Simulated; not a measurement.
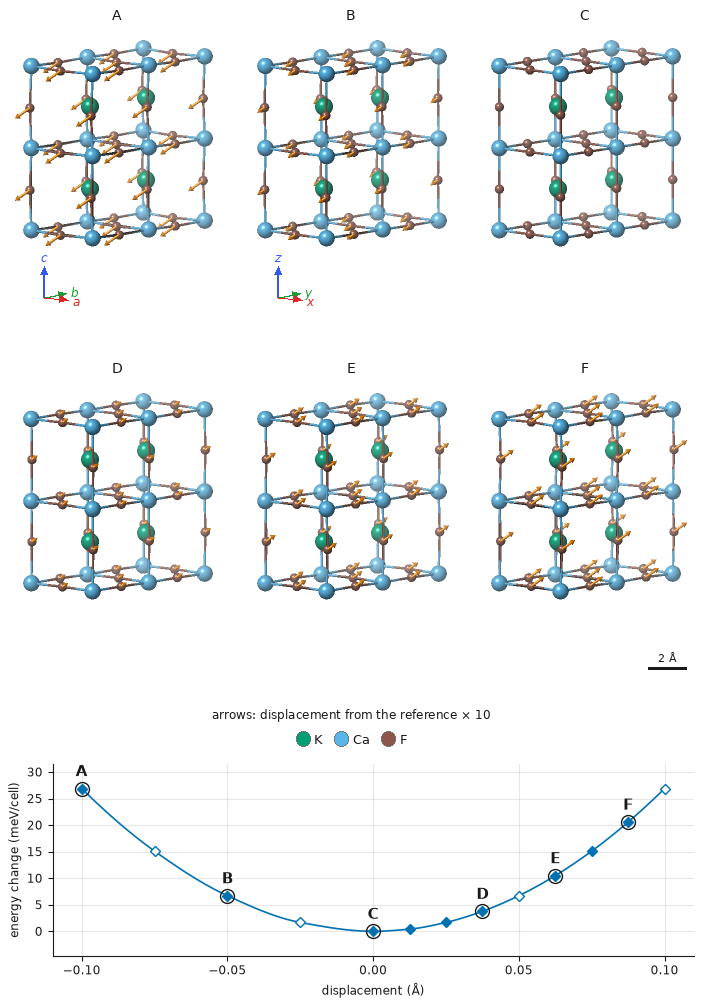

Energy scan for solid KCaF$_{3}$ (Pm-3m), in which the whole F sublattice is shifted rigidly, along Cartesian [1 1 1], all else fixed. The lettered frames are marked on the plot. Hollow markers are points alike by symmetry, not computed again. Style: ball-and-stick. Shown: the cell of the calculation, repeated 1 × 2 × 2 with one cell outlined, from a free direction. Orange arrows: displacements from the reference.

Theory: DFT LDA, scalar-relativistic, plane waves, PAW. (plane-wave cutoff 420 eV; k-point mesh 6 × 6 × 6; occupations gaussian; smearing width 0.05 eV; no spin polarisation). Energies (free energies at the smearing named) are counted from the cell as listed in its source, which wasn't relaxed.

### Describe the profile.

Of the computed points the lowest is at the displacement 0.00 Å, 0.0 meV/cell. The end points stand at 26.9 meV/cell (−0.10 Å) and 26.9 meV/cell (0.10 Å). The curvature at zero is about 5.4 eV/Å² per cell. The well is symmetric. At the highest point the shortest interatomic distance is 2.19 Å, against 2.24 Å in the reference. The distortion takes the space group from Pm-3m to R3m.

The computed points:

```csv
displacement (Å),energy change (meV/cell)
−0.1000,26.9
−0.0750,15.1
−0.0500,6.7
−0.0250,1.7
0.0000,0.0
0.0125,0.4
0.0250,1.7
0.0375,3.8
0.0500,6.7
0.0625,10.5
0.0750,15.1
0.0875,20.6
0.1000,26.9
```

Points that are alike by symmetry were computed once.

Timing: 9 of the runs behind this (LDA single point; inputs of 5 atoms) needed 1.9 to 4.6 s of wall time each (median 4.6 s), on one thread (processor not recorded). The program was a development build.
